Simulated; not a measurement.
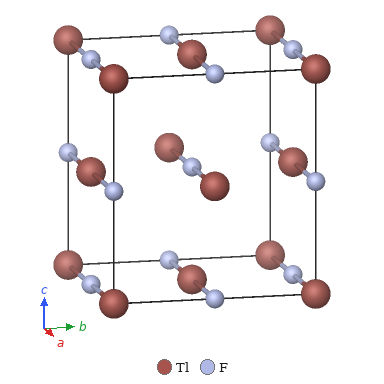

System: TlF, space group Fmmm (No. 69). The picture shows the conventional cell.

Starting cell:
```cif
data_structure
_symmetry_space_group_name_H-M 'P 1'
_symmetry_Int_Tables_number 1
_cell_length_a 4.0976
_cell_length_b 3.9937
_cell_length_c 3.7758
_cell_angle_alpha 63.586
_cell_angle_beta 60.797
_cell_angle_gamma 55.616
_cell_volume 43.27
loop_
_atom_site_label
_atom_site_type_symbol
_atom_site_fract_x
_atom_site_fract_y
_atom_site_fract_z
_atom_site_occupancy
Tl1 Tl 0.00000 0.00000 0.00000 1
F1 F 0.50000 0.50000 0.50000 1
```

Method: periodic Kohn-Sham DFT of a crystal at fixed atoms, scaled to the stated factor times the given cell; pressure positive in compression, energy less spherical unpolarised free atoms. Level: PBE, no spin-orbit coupling.

- method: all-electron LAPW
- relativity: scalar
- k mesh: 9×9×9
- occupations: Fermi–Dirac
- smearing width: 0.01 eV
- basis error target: 1 (meV/atom)
- nucleus: Gaussian

V(given) is 21.63 Å³/atom.

Describe the result: the energy less free atoms and pressure against V/V(given). The V/V(given) takes the values 0.96, 0.98, 1.00, 1.02, 1.04.

The energy less free atoms falls from −3.6476 eV/atom at V/V(given) 0.96 to −3.6893 eV/atom at 1.04. The pressure falls from 5.872 GPa at V/V(given) 0.96 to 2.138 GPa at 1.04.

```csv
V/V(given),energy less free atoms (eV/atom),pressure (GPa)
0.96,-3.6476,5.872
0.98,-3.6619,4.778
1.00,-3.6735,3.800
1.02,-3.6825,2.923
1.04,-3.6893,2.138
```

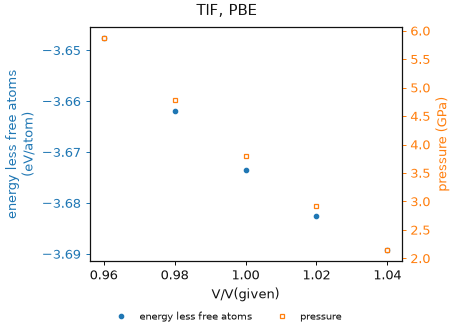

Note: no spin-orbit coupling on heavy atoms; the volumes run don't bracket the minimum of the energy, so any equilibrium value is extrapolated; the atomic fractions, and in a volume scan the shape, are frozen while scaling, which makes layered, chain and framework solids too stiff.

Time and hardware: 5 timed runs behind this (inputs of 2 atoms) took 39 to 46 s of wall time each (median 42 s), on one thread (processor not recorded). The program was a development build.
